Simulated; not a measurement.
System: BaAl₁₅O₂₄ (cell charge −1, with a compensating background) (cell with a defect).

```
Ba Al O
1.0
     4.77386    2.75619   -4.33829
     0.00000   -5.51238   -4.33829
    -4.77386    2.75619   -4.33829
Ba Al O
1 15 24
Direct
  0.89917 0.39917 0.39917
  0.35486 0.34948 0.85820
  0.35820 0.85486 0.34948
  0.84948 0.85820 0.85486
  0.65691 0.15691 0.15691
  0.15492 0.13694 0.65576
  0.15576 0.65492 0.13694
  0.63694 0.65576 0.65492
  0.35113 0.85113 0.85113
  0.84120 0.86153 0.35227
  0.85227 0.34120 0.86153
  0.36153 0.35227 0.34120
  0.14793 0.64793 0.64793
  0.64406 0.65333 0.14447
  0.64447 0.14406 0.65333
  0.15333 0.14447 0.14406
  0.59355 0.74961 0.90028
  0.08692 0.74199 0.40083
  0.10607 0.24735 0.90334
  0.58290 0.23395 0.41003
  0.58959 0.91826 0.23647
  0.09751 0.89292 0.75748
  0.15362 0.40503 0.19557
  0.59421 0.40172 0.73868
  0.40028 0.09355 0.74961
  0.91003 0.08290 0.23395
  0.90083 0.58692 0.74199
  0.40334 0.60607 0.24735
  0.24961 0.90028 0.09355
  0.74735 0.90334 0.60607
  0.73395 0.41003 0.08290
  0.24199 0.40083 0.58692
  0.73647 0.08959 0.91826
  0.23868 0.09421 0.40172
  0.25748 0.59751 0.89292
  0.69557 0.65362 0.40503
  0.41826 0.23647 0.08959
  0.90503 0.19557 0.65362
  0.90172 0.73868 0.09421
  0.39292 0.75748 0.59751
```

Method: DFT PBEsol, scalar-relativistic, plane waves, PAW.

Q: What can the converged valence pseudo-density and electron localisation function tell about the bonding?

A: Ba–O (2.20 Å): ρ is about 0.68 e/Å³ halfway; the ELF peaks at about 0.80 in the valence shell of O, 0.6 Å from its nucleus, and drops to about 0.25 between the two atoms; an ionic contact with no shared pair.

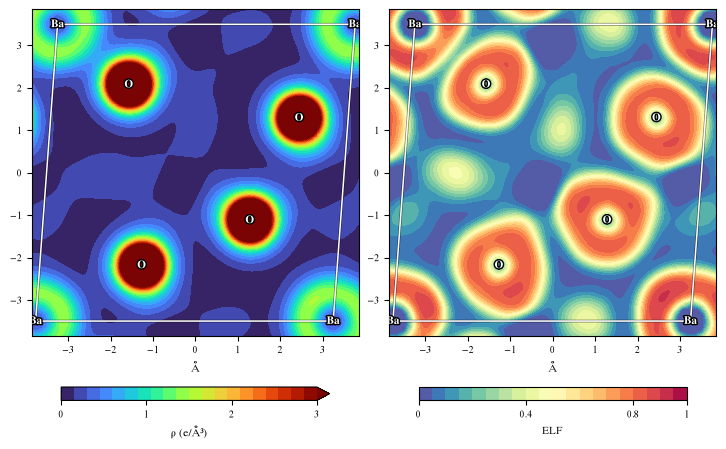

Computed valence pseudo-density and electron localisation function on the (010) plane of the calculation cell, in this order. Atoms just off the plane (Al, 0.3 Å away) can leave unmarked features too.

The PBEsol relaxation behind this (40 atoms in its input) needed 27 s of wall time on 8 threads of Intel Xeon at 2.5 GHz (Skylake/Cascade Lake), with a peak memory of 0.86 GiB. Command: `dft run input.yaml --threads 8 --pin off --max-ram 16384MiB --backend cpu --events-out ev --progress --plain --runs-dir out`. The host was shared, and the program was a development build.
